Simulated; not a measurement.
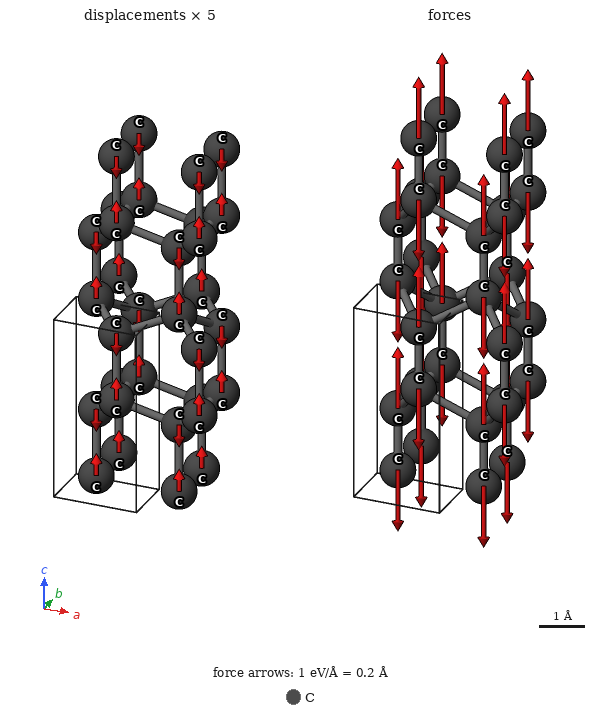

Left: a symmetric starting cell of C, with red arrows for the displacements applied to it (without the part that the change of the cell carries along). Right: the displaced structure with the computed forces. Besides, the cell is strained by +6.7 % along c and +3.7 % across it (volume +14.6 %). The picture is a ball-and-stick view of the cell of the calculation, repeated 2 × 2 × 2 with one cell outlined, seen slightly off an axis.

Method: DFT PBE, scalar-relativistic, plane waves, PAW. Set-up: plane-wave cutoff 420 eV; k-point mesh 12 × 12 × 6; occupations gaussian; smearing width 0.02 eV; no spin polarisation.

Describe the distortion and the response.

Answer. Atoms are displaced by 0.11 Å relative to the cell. No relaxation follows. The starting cell wasn't computed here and needn't be at equilibrium, so the pressure needn't be due to the change alone. The pressure is −34.6 GPa (not all of it need come from the change, since the unchanged cell can be under pressure at this level too). The principal stresses (compression positive) are −44.4 GPa along c and −29.7 GPa across it. The largest forces, 7.2 eV/Å, act on 4 C atoms of the calculation's cell. The forces point straight back along the displacements (cosine −1.00). Some distances before and after: C–C 1.544 → 1.434 to 1.691 Å. The space group stays P6_3/mmc (No. 194).

The PBE single point behind this (4 atoms in its input) took 1.4 s on one thread (processor not recorded). The command was `dft run input.yaml --threads 1 --pin off --max-ram 1331MiB --backend cpu --events-out ev --progress --plain --runs-dir out`. The program was a development build.
